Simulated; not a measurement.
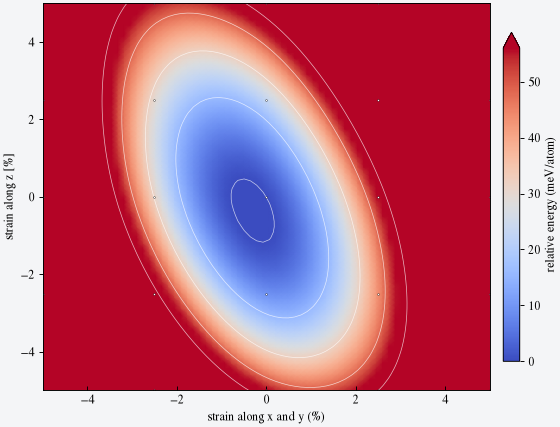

W (Im-3m, No. 229; 1 atom in the cell). The cell is strained homogeneously, by one strain along x and y and another along z, with fractional coordinates fixed (x, y and z along the cube axes). The first coordinate is: strain along x and y; the second: strain along z. The scan uses a 5 × 5 grid. Energies: meV/atom, counted from the lowest grid point. The reference cell is the one listed in the database, not relaxed at this level. These are results of DFT PBE, scalar-relativistic, plane waves, PAW, not measurements. Settings: cutoff 420 eV, k-mesh 20×20×20, gaussian smearing 0.15 eV, no spin polarisation.

Drawn: a smooth colour map with a few white contour lines, dots at the grid points, one colour for all values above the top of the scale. Between grid points the surface is interpolated.

Estimate the clamped-ion elastic constants that this map fixes.

Answer. With the cell volume of 16.3 Å³, the curvatures of the interpolated surface at its minimum give C₁₁ + C₂₂ + 2C₁₂ ≈ 1400 GPa, C₃₃ ≈ 530 GPa and C₁₃ + C₂₃ ≈ 380 GPa (clamped ions, Cartesian axes of the cell). A stretch of 1 % along z with free sides (kept equal in x and y) would change the in-plane lengths by about −0.27 %.
